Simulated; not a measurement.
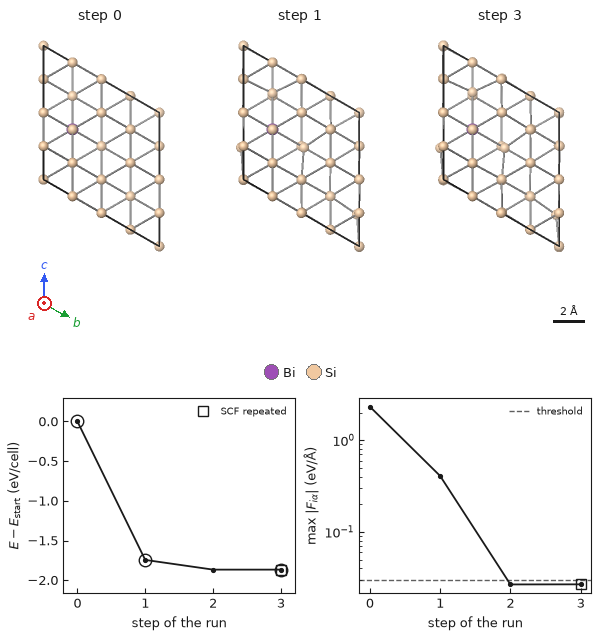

Frames of a relaxation of a defect cell of composition Si$_{31}$Bi, marked on the history of the run. The picture is a ball-and-stick view of the cell of the calculation (origin shifted), seen along the a axis.

The calculation used DFT PBEsol, scalar-relativistic, plane waves, PAW.

Input file:
```yaml
crystal:
  lattice:
    - [5.43383416, -5.43383416, 5.43383416]
    - [-5.43383416, 5.43383416, 5.43383416]
    - [-5.43383416, -5.43383416, -5.43383416]
  atoms:
    - { symbol: Bi, position: [0.25, 0.0, 0.5], spin: 0.2 }
    - { symbol: Si, position: [0.5, 0.0, 0.25] }
    - { symbol: Si, position: [0.75, 0.0, 0.0] }
    - { symbol: Si, position: [0.0, 0.25, 0.5] }
    - { symbol: Si, position: [0.25, 0.25, 0.25] }
    - { symbol: Si, position: [0.0, 0.0, 0.75] }
    - { symbol: Si, position: [0.75, 0.5, 0.5] }
    - { symbol: Si, position: [0.5, 0.25, 0.0] }
    - { symbol: Si, position: [0.75, 0.25, 0.75] }
    - { symbol: Si, position: [0.0, 0.5, 0.25] }
    - { symbol: Si, position: [0.5, 0.75, 0.5] }
    - { symbol: Si, position: [0.25, 0.5, 0.0] }
    - { symbol: Si, position: [0.75, 0.75, 0.25] }
    - { symbol: Si, position: [0.5, 0.5, 0.75] }
    - { symbol: Si, position: [0.0, 0.75, 0.0] }
    - { symbol: Si, position: [0.25, 0.75, 0.75] }
    - { symbol: Si, position: [0.25, 0.0, 0.75], spin: 0.2 }
    - { symbol: Si, position: [0.5, 0.0, 0.5], spin: 0.2 }
    - { symbol: Si, position: [0.75, 0.0, 0.25] }
    - { symbol: Si, position: [0.0, 0.25, 0.75] }
    - { symbol: Si, position: [0.25, 0.25, 0.5], spin: 0.2 }
    - { symbol: Si, position: [0.0, 0.0, 0.0] }
    - { symbol: Si, position: [0.75, 0.5, 0.75] }
    - { symbol: Si, position: [0.5, 0.25, 0.25] }
    - { symbol: Si, position: [0.75, 0.25, 0.0] }
    - { symbol: Si, position: [0.0, 0.5, 0.5] }
    - { symbol: Si, position: [0.5, 0.75, 0.75] }
    - { symbol: Si, position: [0.25, 0.5, 0.25] }
    - { symbol: Si, position: [0.75, 0.75, 0.5] }
    - { symbol: Si, position: [0.5, 0.5, 0.0] }
    - { symbol: Si, position: [0.0, 0.75, 0.25], spin: 0.2 }
    - { symbol: Si, position: [0.25, 0.75, 0.0] }
  host:
    lattice:
      - [0.0, 2.71691708, 2.71691708]
      - [2.71691708, 0.0, 2.71691708]
      - [2.71691708, 2.71691708, 0.0]
    atoms:
      - { symbol: Si, position: [0.25, 0.25, 0.25] }
      - { symbol: Si, position: [0.0, 0.0, 0.0] }
basis:
  ecutwfc: 420
  xc_grid: 2
kpoints:
  mp_grid: { grid: [2, 2, 2], shift: [0.5, 0.5, 0.5] }
hamiltonian:
  xc: pbesol
scf:
  occupations: { method: gaussian, width: 0.02 }
  lower_state_search: "off"
output:
  forces: true
  stress: false
  eigenvalues: true
  populations: true
  charged_corrections:
    defect_position: [0.25, 0.0, 0.5]
    epsilon: [[13.2946, 0.0, 0.0], [0.0, 13.2946, 0.0], [0.0, 0.0, 13.2946]]
  write_density: true
  write_potential: true
  elf: true
  volumetric_format: npy
magnetization:
  spin_polarized: true
relax:
  adjacent_minimum: "off"
  f_tol: 0.03
  max_steps: 40
```

Launched with:
```bash
dft run input.yaml --threads 8 --pin off --max-ram 16384MiB --backend cpu --events-out ev --progress --plain --runs-dir out
```

Question: Describe the path.

Answer: The energy falls by 1.867 eV per cell of the calculation in 2 accepted moves (3 points after the start). Largest force component: 2.3 eV/Å at the start, 0.027 eV/Å at the end. 1 step only repeated the SCF at the same geometry. The largest moves, 0.26 Å, are those of Si17, Si18, Si21 and Si31. Si21 goes along +b. Bi stays in place. The lattice vectors keep their values. Among the contacts that change: Bi1–Si17 2.353 → 2.614 Å, Si10–Si31 2.353 → 2.327 Å, Si10–Si25 2.353 → 2.337 Å, Si10–Si26 2.353 → 2.347 Å. Among the angles between lasting bonds that change: Si18–Si11–Si29 109.5° → 103.2°, Bi1–Si21–Si4 109.5° → 103.9°, Si4–Si21–Si5 109.5° → 114.5°. From step 0 to 1: Si atoms move most (0.19 Å), energy −1.745 eV per cell of the calculation. From step 1 to 3: Si atoms move most (0.07 Å), energy −0.122 eV per cell of the calculation.

```json
{"step": "0", "E − E(0), meV/atom": "0.00", "largest force component, eV/Å": "2.3224", "note": ""}
{"step": "1", "E − E(0), meV/atom": "-54.52", "largest force component, eV/Å": "0.4079", "note": ""}
{"step": "2", "E − E(0), meV/atom": "-58.34", "largest force component, eV/Å": "0.0268", "note": ""}
{"step": "3", "E − E(0), meV/atom": "-58.34", "largest force component, eV/Å": "0.0268", "note": "same geometry, SCF repeated"}
```

The PBEsol relaxation behind this (32 atoms in its input) needed 30 s of wall time on 8 threads of Arm Neoverse V1, with a peak memory of 1.6 GiB. The machine was shared with other jobs. The program was a development build.
